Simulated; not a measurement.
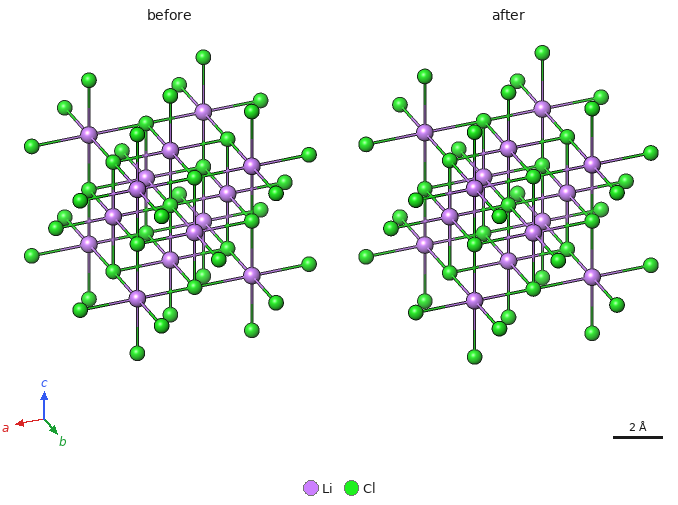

Left: a symmetric starting cell of LiCl. Right: the same structure after one change, at the same scale. Style: ball-and-stick. Shown: the conventional cell (4 times the calculation's cell), from a free direction. Lengths and directions refer to the drawn axes.

Computed with DFT PBE, scalar-relativistic, plane waves, PAW. Settings: plane-wave cutoff 420 eV; k-point mesh 8 × 8 × 8; occupations gaussian; smearing width 0.02 eV; no spin polarisation.

Which change leads from the left to the right?

All lengths are scaled by +2.7 % (volume +8.4 %), the atoms keeping their fractional coordinates. No relaxation follows. The starting cell wasn't computed here and needn't be at equilibrium, so the pressure needn't be due to the change alone.

How do the computed properties respond?

The pressure is −1.9 GPa (not all of it need come from the change, since the unchanged cell can be under pressure at this level too). All forces vanish by symmetry. Some distances before and after: Cl–Li 2.565 → 2.634 Å. The space group stays Fm-3m (No. 225).

Timing: the PBE single point behind this (2 atoms in its input) took 1.6 s of wall time on one thread (processor not recorded). The command was `dft run input.yaml --threads 1 --pin off --max-ram 1331MiB --backend cpu --events-out ev --progress --plain --runs-dir out`. The program was a development build.
